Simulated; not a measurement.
**Ti: single-point calculation**

System: Ti (P6/mmm, 3 atoms in the cell).
Method: DFT r2SCAN, scalar-relativistic, plane waves, PAW, no spin polarisation.

The structure derives from an entry of the Crystallography Open Database. It belongs to a series of runs on one base structure; here: the database's cell and atoms. Figures and captions count atoms from 1; the log counts them from 0 in places.

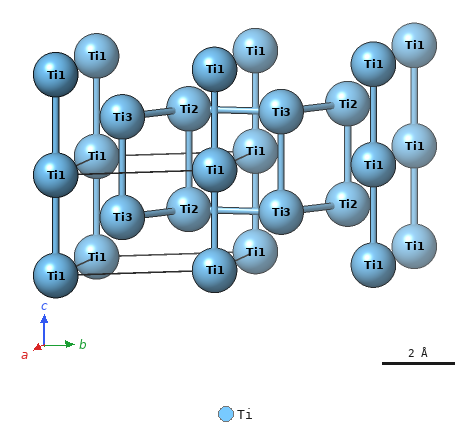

The input geometry (ball-and-stick view of the cell of the calculation, repeated 1 × 2 × 2, seen slightly off an axis; atoms are numbered from 1 in the order of the input).

Summary:

```csv
quantity,value
outcome,converged
space group (tolerance 0.01 Å),P6/mmm (191)
electrons treated,36
free energy,−7513.1614 eV
Fermi energy,13.413 eV
gap on the k-point mesh,none (metallic)
pressure,−1.37 GPa
largest force (length of the vector),under 0.001 eV/Å
hardware,"1 thread of Intel Xeon @ 2.50GHz (Skylake/Cascade Lake), 192 GiB of memory available, shared host"
wall time,32 s
peak memory,0.63 GiB
```

The input:
```yaml
crystal:
  lattice:
    - [4.6, 0.0, 0.0]
    - [-2.3, 3.9837168574, 0.0]
    - [0.0, 0.0, 2.82]
  atoms:
    - { symbol: Ti, position: [0.0, 0.0, 0.0] }
    - { symbol: Ti, position: [0.3333333333, 0.6666666667, 0.5] }
    - { symbol: Ti, position: [0.6666666667, 0.3333333333, 0.5] }
basis:
  ecutwfc: 500
kpoints:
  mp_grid: { grid: [12, 12, 14] }
hamiltonian:
  xc: r2scan
scf:
  occupations: { method: gaussian, width: 0.1 }
output:
  forces: true
  stress: true
  eigenvalues: true
  populations: true
  write_density: true
  write_potential: true
  elf: true
  volumetric_format: npy
```

Run as:
```bash
dft run input.yaml --threads 1 --pin off --max-ram 2560MiB --backend cpu --events-out ev --progress --plain --runs-dir out
```

Output:
```
Engine: dft, x86_64-unknown-linux-gnu
Pseudopotentials: kind: paw
Pseudopotential: Ti, paw, valence charge 12, recommended cutoff 500 eV (meta_gga), Ti.paw
Functional definition: r2SCAN
  parameter k0 = 0.174
  parameter k1 = 0.065
  parameter a1 = 4.9479
  exchange = r2scan_x(k0 = k0, k1 = k1, a1 = a1)
  correlation = r2scan_c
Crystal: 3 atoms, lattice volume = 51.677 Å³
Basis set: ecut = 500 eV, 1301 PW (Γ), exchange–correlation on 144×144×96 points (64 copies of the dense FFT grid, shifted against one another)
Bands: 22, of which v1, the nominal top of the filled ones, is band 18 counted from 1 (17 counted from 0)
Symmetry: 24 space group operations
Space group: P6/mmm (ITA 191), of the structure as read, at distance tolerance 3.7e-5 Å
k-points: 152 of 2016
Non-local potential: Ti, projectors of the file, l = 0: 3, l = 1: 2, l = 2: 3, l = 3: 1
PAW form: soft (Blöchl's): semilocal exchange-correlation on the pseudo side does not see the compensation charge
PAW frozen core: Ti, regenerated for the run's functional (the file was generated under x = pbe(κ = 0.804, μ = 0.2195149727645171), c = pbe(β = 0.06672455060314922))
PAW one-centre angular grid: Ti, 590 points (default); XC on 160 Gauss nodes
Initial density: superposition of atomic densities (neutral atoms: chi_scale 0, normalization atom), corrected by the library's trained network
Initial wavefunctions: pseudopotential atomic-orbital guess
Functional: x = r2scan, c = r2scan; τ floored in thin density (d = 2e-4 eV/Å³)
SCF iter   1: F=—  HF=-7513.110493 eV  |F-HF|=—  |Δ(HF+E_count)|=         —  Δρ=1.97e-2  dr2=2.01e-1  dr2_τ=2.66e-2  ethr=1.77e-3  ⟨swp⟩=4.0  Hψ=11542  notcnv=0
preconditioner: auto → none  [metal: Δε(μ)=0.005 eV  Ē_g=2.731 eV  σ=0.100 eV  W_gap=0.03  n_scr=8 (ndim 8)  ℏωp=17.9 eV  f_vac=0.000  D(μ)=1.70/eV (n_scr^D=8)  sad-step TF]
SCF iter   2: F=—  HF=-7513.166472 eV  |F-HF|=—  |Δ(HF+E_count)|=   5.60e-2  Δρ=1.05e-2  dr2=9.52e-2  dr2_τ=5.18e-3  ethr=5.57e-4  ⟨swp⟩=2.3  Hψ=7274  notcnv=0
SCF iter   3: F=—  HF=-7513.276885 eV  |F-HF|=—  |Δ(HF+E_count)|=   1.10e-1  Δρ=3.63e-2  dr2=1.48e0  dr2_τ=3.93e-2  ethr=2.64e-4  ⟨swp⟩=3.5  Hψ=6988  notcnv=0  recentre
SCF iter   4: F=—  HF=-7513.159535 eV  |F-HF|=—  |Δ(HF+E_count)|=   1.17e-1  Δρ=2.75e-3  dr2=2.06e-3  dr2_τ=3.02e-4  ethr=2.64e-4  ⟨swp⟩=2.1  Hψ=5175  notcnv=0
SCF iter   5: F=—  HF=-7513.161885 eV  |F-HF|=—  |Δ(HF+E_count)|=   2.35e-3  Δρ=2.59e-3  dr2=7.62e-3  dr2_τ=1.94e-4  ethr=5.74e-6  ⟨swp⟩=2.0  Hψ=6665  notcnv=0
SCF iter   6: F=—  HF=-7513.161417 eV  |F-HF|=—  |Δ(HF+E_count)|=   4.68e-4  Δρ=2.62e-4  dr2=2.49e-5  dr2_τ=1.79e-6  ethr=5.74e-6  ⟨swp⟩=2.0  Hψ=4147  notcnv=0
SCF iter   7: F=—  HF=-7513.161435 eV  |F-HF|=—  |Δ(HF+E_count)|=   1.81e-5  Δρ=1.76e-4  dr2=3.01e-5  dr2_τ=6.65e-7  ethr=6.93e-8  ⟨swp⟩=2.4  Hψ=5916  notcnv=0
SCF iter   8: F=—  HF=-7513.161433 eV  |F-HF|=—  |Δ(HF+E_count)|=   1.92e-6  Δρ=3.72e-5  dr2=1.58e-6  dr2_τ=3.65e-8  ethr=6.93e-8  ⟨swp⟩=2.0  Hψ=3845  notcnv=0
SCF iter   9: F=-7513.161433 eV  HF=-7513.161433 eV  |F-HF|=6.12e-10  |Δ(HF+E_count)|=   1.01e-7  Δρ=1.88e-6  dr2=1.62e-9  dr2_τ=7.38e-11  ethr=2.78e-10  ⟨swp⟩=5.7  Hψ=18399  notcnv=0
the search or the solves at the SCF's close seem to have found levels that the self-consistency loop had missed (the run counts 3). By its estimate they hold under 1e-12 electrons; where the run keeps them, the occupations were computed again with them
SCF 1 converged in 9 iterations: F = -7513.161433 eV  dr2 = 1.62e-9
  greatest PAW one-centre occupation: 1.001 electrons in one spin orbital (limit 2), on the Ti atom at site 2 (counted from 0), in its partial waves of l = 1
SCF converged after 9 iterations
Free energy (F): -7513.161433 eV
Harris-Foulkes:  -7513.161433 eV  (|F-HF|=6.12e-10)
Internal energy: -7513.151416 eV  (E = F + TS)
E sigma→0 (E₀):  -7513.156425 eV
Entropy (-TS):   -0.010017 eV (-3.339 meV/atom)
Fermi energy:    13.412964 eV
--- Per-component energies (eV) ---
  E_band       = -509.311829
  E_kinetic    = 817.337629
  E_local      = -2423.258926  (includes V_loc(G=0)·N_el)
  E_nonlocal   = 22.024776
  E_hartree    = 992.942330
  E_xc         = -278.630682
  E_vxc        = -398.196935  (∫ρ·V_xc dr)
  E_paw        = -3170.246809  (= ΣΔE_a)
  E_vpaw       = -540.456136  (= ΣTr[D̂ρ^β])
  E_aug_tail   = 0.000285  (compensation charges beyond the density's cutoff)
  E_vtau       = 27.352081  (kinetic-family band-sum trace: ∫τ·v_τ [+ j·A + Jᵃ·Aᵃ] dr)
  E_ewald      = -3472.559648
  E_core_change = -0.760371  (= ΣΔE_core)
  E_smearing   = -0.010017  (= −TS)
  E_closure    = -0.000000  (closes the sum)
  Σ components = -7513.161433   (vs F -7513.161433, Δ=0.00e0)
--- Forces (eV/Å), atoms counted from 1 ---
  atom   1  Ti    -0.00000000     0.00000000     0.00000000
  atom   2  Ti     0.00000000     0.00000000     0.00000000
  atom   3  Ti    -0.00000000    -0.00000000     0.00000000
  max |Σ_I F_I| component: 1.05e-30 eV/Å
--- Stress (GPa, compression-positive) ---
       -1.925886      -0.000000       0.000000
       -0.000000      -1.925886       0.000000
        0.000000       0.000000      -0.270587
  P = ⅓ Tr σ = -1.3741 GPa (-13.741 kbar)
--- Band table (eV; the first three rows and the last of 152) ---
  k-point 0: bands = ["-45.8777", "-45.6272", "-45.4711", "-21.1260", "-21.1260", "-21.0409", "-21.0409", "-20.7520", "-20.5485", "-20.4675", "-20.4612", "-20.4612", "6.8960", "11.4323", "12.6220", "12.6220", "12.6415", "12.6415", "13.3917", "14.1776", "14.8323", "14.8323"]
  k-point 1: bands = ["-45.8742", "-45.6249", "-45.4684", "-21.1208", "-21.1208", "-21.0376", "-21.0376", "-20.7743", "-20.5753", "-20.4900", "-20.4616", "-20.4616", "7.0182", "11.5247", "12.5671", "12.5671", "12.5714", "12.5714", "13.5499", "14.2808", "14.7959", "14.7959"]
  k-point 2: bands = ["-45.8642", "-45.6185", "-45.4606", "-21.1059", "-21.1059", "-21.0283", "-21.0283", "-20.8363", "-20.6501", "-20.5525", "-20.4628", "-20.4628", "7.3757", "11.7726", "12.3604", "12.3604", "12.4317", "12.4317", "14.0115", "14.5872", "14.7398", "14.7398"]
  k-point 151: bands = ["-45.8044", "-45.4984", "-45.4984", "-21.3085", "-21.1351", "-21.1351", "-20.9148", "-20.8762", "-20.8762", "-20.7263", "-20.7263", "-20.3997", "10.6597", "11.8801", "11.8801", "12.1775", "12.1775", "12.4083", "14.1508", "14.1508", "14.3145", "14.3145"]
--- Löwdin populations: 3 sites ---
  site symbol       q [e]
     0     Ti     11.7158
     1     Ti     11.8990
     2     Ti     11.8990
  spilling = 0.013508 (of n_electrons = 36.000000)
```

File populations.tsv:
```
# site	symbol	l	j	q
# orbitals = lowdin
# n_electrons = 36.000000
# spilling = 0.013508
0	Ti	0_3S	-	1.928172
0	Ti	0_4S	-	0.941797
0	Ti	1_3P	-	5.992190
0	Ti	2_3D	-	2.853637
1	Ti	0_3S	-	1.918207
1	Ti	0_4S	-	0.921060
1	Ti	1_3P	-	5.984826
1	Ti	2_3D	-	3.074861
2	Ti	0_3S	-	1.918207
2	Ti	0_4S	-	0.921060
2	Ti	1_3P	-	5.984826
2	Ti	2_3D	-	3.074861
```

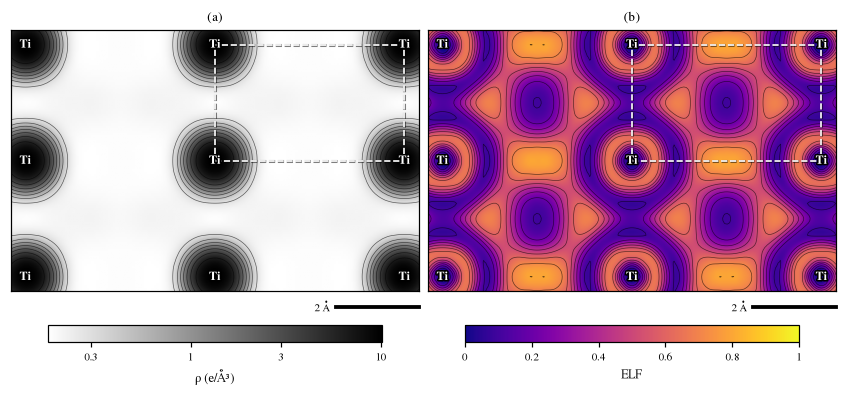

(a) valence pseudo-density; (b) electron localisation function on the (010) plane of the conventional cell. Atoms in the plane: Ti. Ti–Ti (2.82 Å): ρ at the midpoint is about 0.18 e/Å³; the ELF is about 0.15 at the midpoint (no localised pair between them). Away from the nuclei the density in this plane falls to 0.18 e/Å³ at its lowest.  The strong features right at Ti lie inside the PAW spheres (semicore, d or f shells) and say nothing about bonding. The plotted fields are those of the smooth pseudo-waves, so they aren't physical inside the PAW spheres.

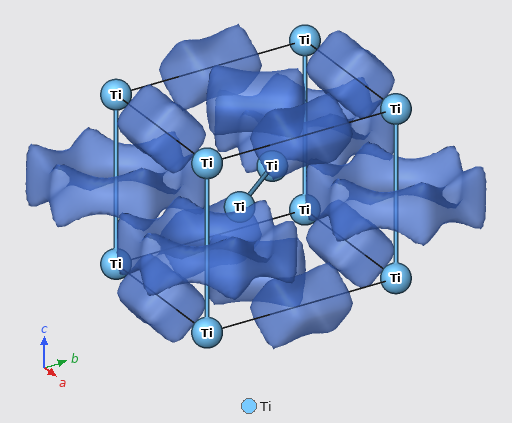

Isosurface of the ELF at 0.55 (blue), seen slightly off an axis. Only the valence region is drawn (cores and ρ < 0.01 e/Å³ removed). Sticks mark near contacts. The outline is the cell set on symmetry axes. Along the contacts the grid gives the following. Ti–Ti (2.66 Å): the ELF is about 0.10 at the midpoint (no shared electron pair). Ti–Ti (2.82 Å): the ELF is about 0.20 at the midpoint; no localised pair between them.

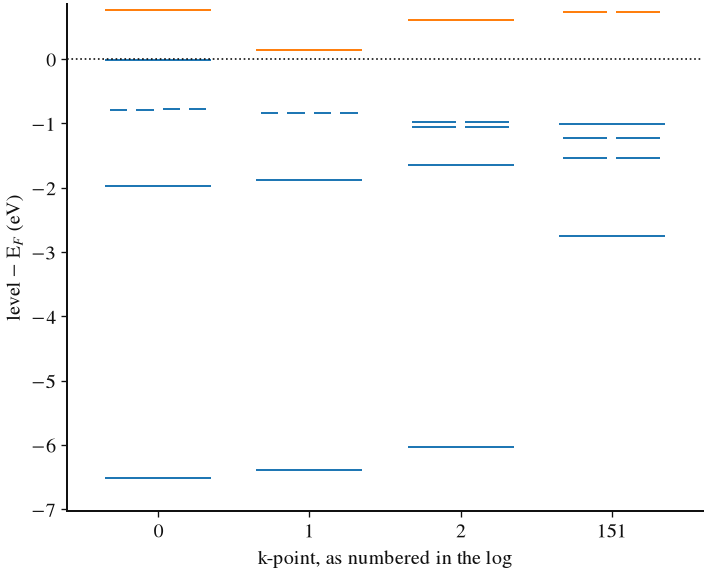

Kohn–Sham levels near the Fermi level (dotted) at the few k-points that the log prints; levels within 0.02 eV of each other stand side by side. The system is metallic on the full mesh.
